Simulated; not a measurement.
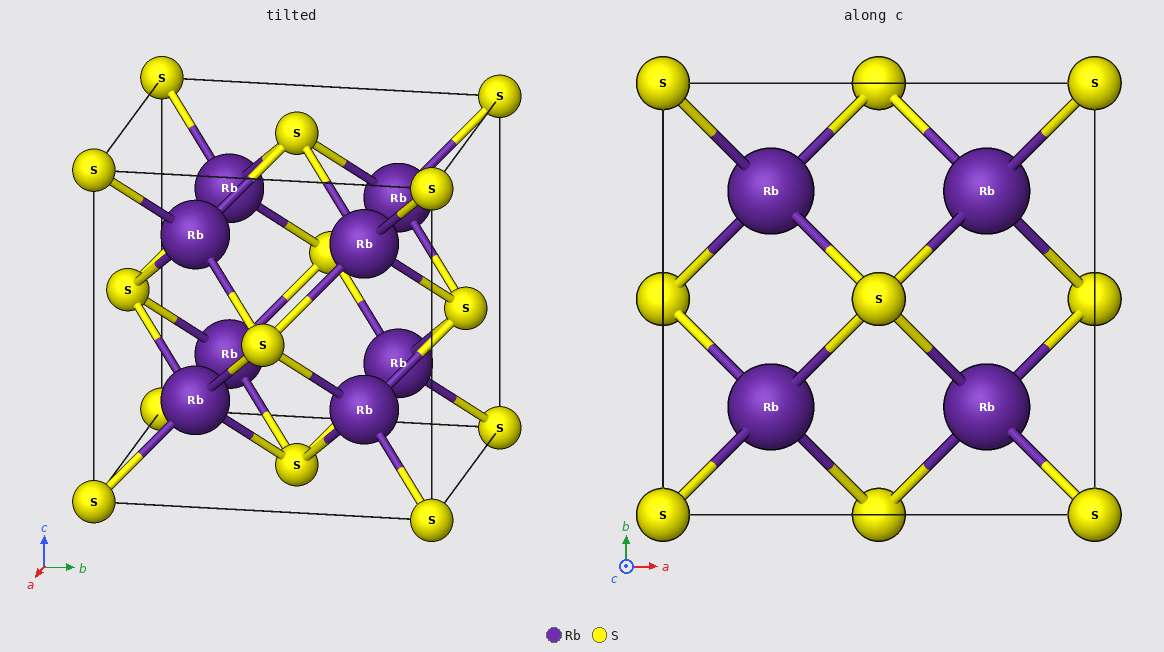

The crystal in a ball-and-stick representation, seen slightly off an axis and along the c axis. One conventional unit cell is outlined, and atoms on its boundary appear in each equivalent place. Cell: a = 7.83 Å, b = 7.83 Å, c = 7.83 Å, α = 90.00°, β = 90.00°, γ = 90.00°.

It goes back to a structure as deposited in the Crystallography Open Database. Earlier steps of the study may have refined or changed the cell and positions. The program was used for an electronic-structure calculation on it.

Q: Caption:

A: Its composition is Rb2S. Space group: Fm-3m (No. 225). Lattice: face-centred cubic. Type of structure: antifluorite. In the cell are 8 Rb, 4 S, which makes 4 formula units. The Rb atoms are each bonded to four S in a tetrahedral arrangement at about 3.4 Å. S is linked to eight Rb in a cubic arrangement at about 3.4 Å. The bonds build a three-dimensional framework.

All computed values are from DFT PBE, scalar-relativistic, plane waves, PAW. Settings: a kinetic-energy cutoff of 420 eV, k-points about 0.23 Å⁻¹ apart, Gaussian smearing of 0.02 eV, no spin polarisation.

Q: What is the electronic character?

A: A semiconductor at this level, with a gap of 1.96 eV, indirect.

Q: What are the atomic charges by Bader's partition?

A: Rb +0.75 e; S -1.50 e.

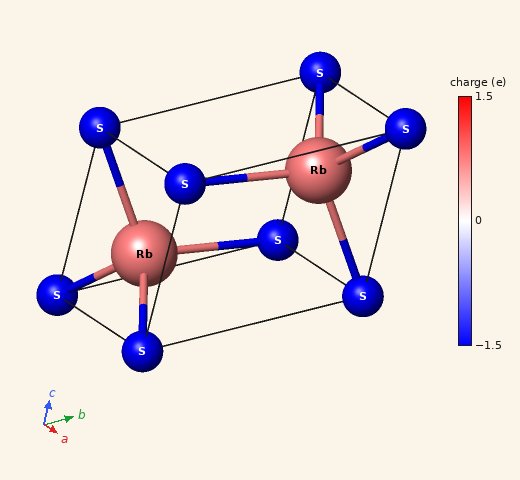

The atoms coloured by those charges. The run's cell of 3 atoms is drawn, so axes and origin can differ from the first picture.

Q: Is this an equilibrium geometry for the method given?

A: Yes. All forces vanish to within 0.01 eV/Å. The pressure is 0.0 GPa, close to zero.

The PBE single point behind this (3 atoms in its input) took 25 s of wall time on one thread of Intel Xeon Platinum 8488C (Sapphire Rapids). The command was `dft run input.yaml --threads 1 --pin off --max-ram 2560MiB --backend cpu --events-out ev --progress --plain --runs-dir out`. The host was shared with other jobs. The program was a development build.
